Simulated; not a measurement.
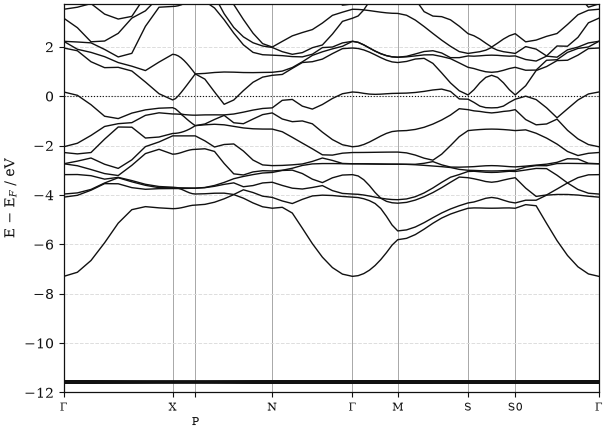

Band structure. Energies are counted from the Fermi level. The path runs straight from each named point to the next.

### What lattice type does the k path imply?

A body-centred tetragonal lattice: the path Γ–X–P–N–Γ–M–S–S0–Γ runs through the special points of its Brillouin zone.

System: Hf₂Pd, space group I4/mmm, 3 atoms in the cell.

```yaml
crystal:
  lattice:
    - [-1.62550, 1.62550, 5.53050]
    - [1.62550, -1.62550, 5.53050]
    - [1.62550, 1.62550, -5.53050]
  atoms:
    - { symbol: Hf, position: [0.33000, 0.33000, 0.00000] }
    - { symbol: Hf, position: [0.67000, 0.67000, 0.00000] }
    - { symbol: Pd, position: [0.00000, 0.00000, 0.00000] }
```

Computed with an electronic-structure code: DFT, PBE, PAW with the program's default frozen-core files, scalar-relativistic, no spin polarisation, 11×11×14 k mesh, Fermi-Dirac smearing of 0.05 eV.

### Metal, semiconductor or insulator?

A metal: 2 bands cross the Fermi level along this path.

### Which levels at X lie nearest to the Fermi level?

At X the nearest levels lie 0.15 eV below and 1.70 eV above the Fermi level.

The atoms aren't at rest in this cell (largest force 2.5 eV/Å), so the relaxed material can differ. Spin-orbit coupling is left out, which matters for Hf.

Run time: the run behind this (3 atoms in its input) needed 75 s of wall time on one thread (processor not recorded). The program was a development build.
